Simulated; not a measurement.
Here is a crystal structure:

```xyz
19
Lattice="8.0601 0.0000 0.0000 -4.0301 6.9803 0.0000 0.0000 0.0000 24.1396" Properties=species:S:1:pos:R:3 pbc="T T T"
Ge    4.0301    2.3268    8.9347
Ge    2.0150    5.8169    8.9347
Ge    0.0000    2.3268    8.9347
Ge   -2.0150    5.8169    8.9347
Ge    2.0150    3.4901    9.7573
Ge    4.0301    0.0000    9.7573
Ge   -2.0150    3.4901    9.7573
Ge    0.0000    0.0000    9.7573
Ge   -0.7580    2.7693   11.8639
Ge   -3.0549    6.2626   12.0053
Ge    3.1647    2.9539   11.9434
Ge    1.1979    6.2905   11.9857
Ge    5.2657    3.9345   12.8714
Ge    7.1181    0.5620   13.0163
Ge    1.1025    4.0059   12.9686
Ge    3.0889    0.5181   12.4226
S     2.5285    1.1107   15.1402
H     1.8083    2.2018   14.7159
H     3.6626    1.8576   15.2049
```

**Describe what this structure looks like.**

Chemical formula Ge₁₆H₂S. Atoms per cell: 19 (16 Ge, 2 H, 1 S).

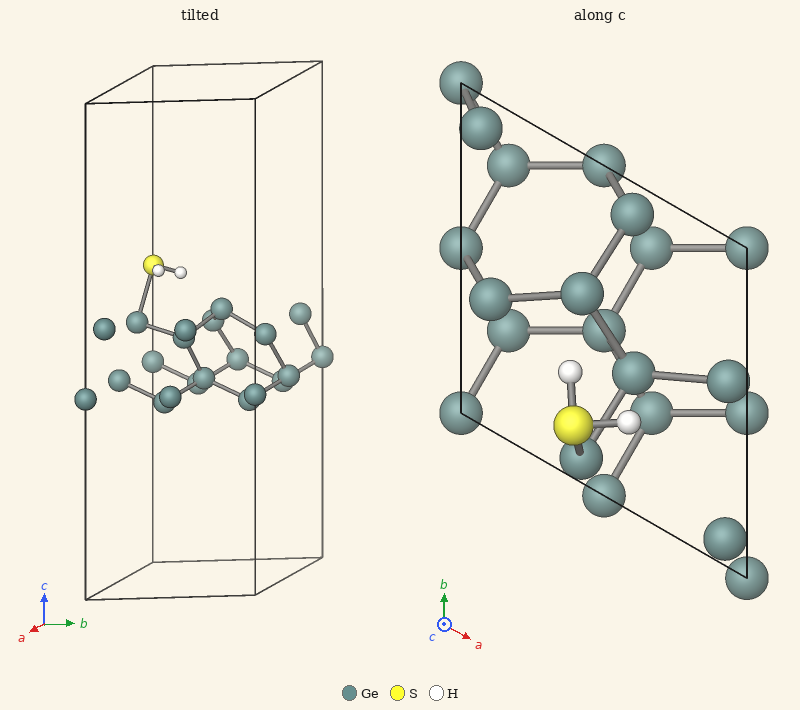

An orthographic ball-and-stick view of the structure, slightly off an axis and along the c axis. The box is the simulation cell; atoms on or close to its faces, edges and corners are drawn wherever they repeat. Colours: germanium teal, hydrogen white, sulfur yellow.

Its origin is a structure based on an entry of the Crystallography Open Database, from which, or from its relaxed cell, a slab was cut and an adsorbate added. The atoms were relaxed in a fixed cell with DFT PBE+D3(BJ), scalar-relativistic, plane waves, PAW, but for eight held in place.

Cost: the PBE+D3(BJ) relaxation behind this (19 atoms in its input) took 14 min of wall time on 4 threads of Intel Xeon 6975P-C (Granite Rapids), with a peak memory of 3.7 GiB. The command was `dft run input.yaml --threads 4 --pin off --max-ram 10240MiB --backend cpu --events-out ev --progress --plain --runs-dir out`. The host was shared, and the program was a development build.
